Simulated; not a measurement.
Here is a crystal structure:

```
CELL_PARAMETERS angstrom
11.19643 0.00000 0.00000
0.00000 11.19643 0.00000
0.00000 0.00000 11.19643
ATOMIC_POSITIONS crystal
Na 0.50000 0.00000 0.00000
Br 0.24460 0.00000 0.00000
Br 0.50000 0.74460 0.00000
Br 0.75540 0.00000 0.00000
Br 0.50000 0.25540 0.00000
Br 0.50000 0.00000 0.74460
Br 0.00000 0.00000 0.75540
Y 0.00000 0.00000 0.00000
Cs 0.25000 0.75000 0.75000
Cs 0.25000 0.25000 0.75000
Na 0.50000 0.50000 0.50000
Br 0.24460 0.50000 0.50000
Br 0.50000 0.24460 0.50000
Br 0.75540 0.50000 0.50000
Br 0.50000 0.75540 0.50000
Br 0.50000 0.50000 0.24460
Br 0.00000 0.50000 0.25540
Y 0.00000 0.50000 0.50000
Cs 0.25000 0.25000 0.25000
Cs 0.25000 0.75000 0.25000
Na 0.00000 0.00000 0.50000
Br 0.74460 0.00000 0.50000
Br 0.00000 0.74460 0.50000
Br 0.25540 0.00000 0.50000
Br 0.00000 0.25540 0.50000
Br 0.00000 0.00000 0.24460
Br 0.50000 0.00000 0.25540
Y 0.50000 0.00000 0.50000
Cs 0.75000 0.75000 0.25000
Cs 0.75000 0.25000 0.25000
Na 0.00000 0.50000 0.00000
Br 0.74460 0.50000 0.00000
Br 0.00000 0.24460 0.00000
Br 0.25540 0.50000 0.00000
Br 0.00000 0.75540 0.00000
Br 0.00000 0.50000 0.74460
Br 0.50000 0.50000 0.75540
Y 0.50000 0.50000 0.00000
Cs 0.75000 0.25000 0.75000
Cs 0.75000 0.75000 0.75000
```

Question: What does this file describe?

Answer: This is Cs2NaYBr6. The symmetry is that of Fm-3m (No. 225), on a face-centred cubic lattice. Prototype: double perovskite (elpasolite, K₂NaAlF₆ type). The cell has 40 atoms, namely 8 Cs, 4 Na, 4 Y, 24 Br. The coordination shell of Na holds six Br in an octahedral arrangement at 2.86 Å. Br sits among four Cs, one Na and one Y in a distorted octahedral arrangement (3.96 Å to Cs, 2.86 Å to Na, 2.74 Å to Y). Around each Y lie six Br in an octahedral arrangement at 2.74 Å. The Cs atoms are each bonded to twelve Br in a cuboctahedral arrangement at 3.96 Å. With all bonds counted the structure is a three-dimensional framework. Leaving out the bonds to Cs and Na, what remains is separate YBr6 groups.

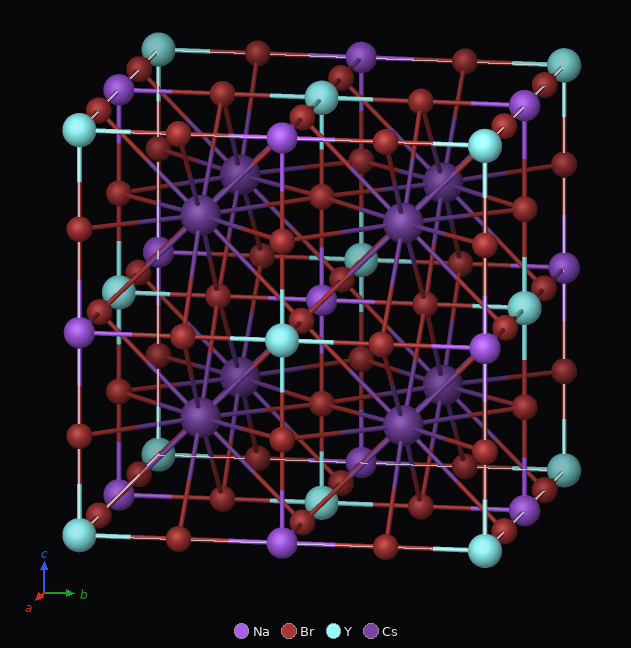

View slightly off an axis, drawn as a ball-and-stick model. Thin lines show the conventional unit cell, with boundary atoms drawn in all their periodic places.

Where the cell comes from: a structure as deposited in the Crystallography Open Database, scaled to 97.2 % of the listed volume. No relaxation was applied. It went into a calculation with the program.

The run behind this (10 atoms in its input) needed 50 s on 2 threads (processor not recorded). The program was a development build.
